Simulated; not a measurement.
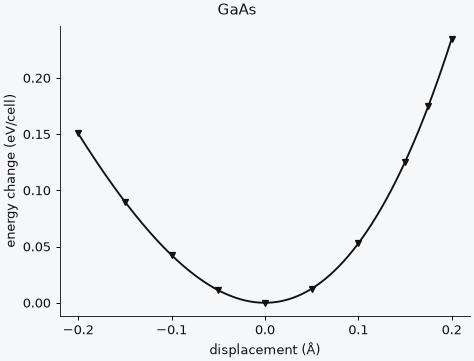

Plotted: energy change against displacement for GaAs, space group F-43m (No. 216).

Structure:
```
CELL_PARAMETERS angstrom
0.00000 2.82685 2.82685
2.82685 0.00000 2.82685
2.82685 2.82685 0.00000
ATOMIC_POSITIONS crystal
Ga 0.00000 0.00000 0.00000
As 0.75000 0.75000 0.75000
```

Method: all atoms of one element of a crystal moved along a line, all else fixed, by plane-wave density functional theory with PAW datasets, free energies less that of the undisturbed cell, pressure positive in compression; scalar-relativistic. Level: PBE, no spin polarisation.

- wave cutoff: 420 eV
- k mesh: 10×10×10
- occupations: Gaussian
- smearing width: 0.05 eV
- k shift: (0, 0, 0) (mesh steps)
- start: as given
- moved element: As
- direction: (0.5774, −0.5774, −0.5774) (Cartesian unit vector)

From this curve and the settings, what does the calculation give for the force along the direction (sum over moved atoms), pressure and gap on the k mesh at the same points?

The force along the direction (sum over moved atoms) falls from 1.32 eV/Å at displacement −0.200 Å to −2.60 eV/Å at 0.200 Å, and changes sign near 0.000 Å. The pressure goes from 4.186 GPa at displacement −0.200 Å to 4.819 GPa at 0.200 Å, not monotonically, with a low of 3.285 GPa at 0.000 Å. The gap on the k mesh stays open and runs from 0.061 eV at displacement −0.200 Å to 0.185 eV at 0.200 Å, with its largest value, 0.516 eV, at 0.000 Å.

```
displacement (Å)  force along the direction (sum over moved atoms) (eV/Å)  pressure (GPa)  gap on the k mesh (eV)
          -0.200                                                     1.32           4.186                   0.061
          -0.150                                                     1.09           3.823                   0.080
          -0.100                                                     0.80           3.539                   0.198
          -0.050                                                     0.44           3.354                   0.348
           0.000                                                     0.00           3.285                   0.516
           0.050                                                    -0.51           3.364                   0.429
           0.100                                                    -1.11           3.621                   0.344
           0.150                                                    -1.80           4.093                   0.262
           0.175                                                    -2.19           4.421                   0.223
           0.200                                                    -2.60           4.819                   0.185
```

Note: reference crystal is not relaxed.

Cost: 10 of the runs behind this (PBE single point; inputs of 2 atoms) needed 4.1 to 9.7 s of wall time each (median 6.8 s), on one thread of Arm Neoverse V1 or Intel Xeon Platinum 8259CL (Skylake/Cascade Lake). Launch command: `dft run input.yaml --threads 1 --pin off --max-ram 2560MiB --backend cpu --events-out ev --progress --plain --runs-dir out`. The hosts were shared, so the times are rough. The program was a development build.
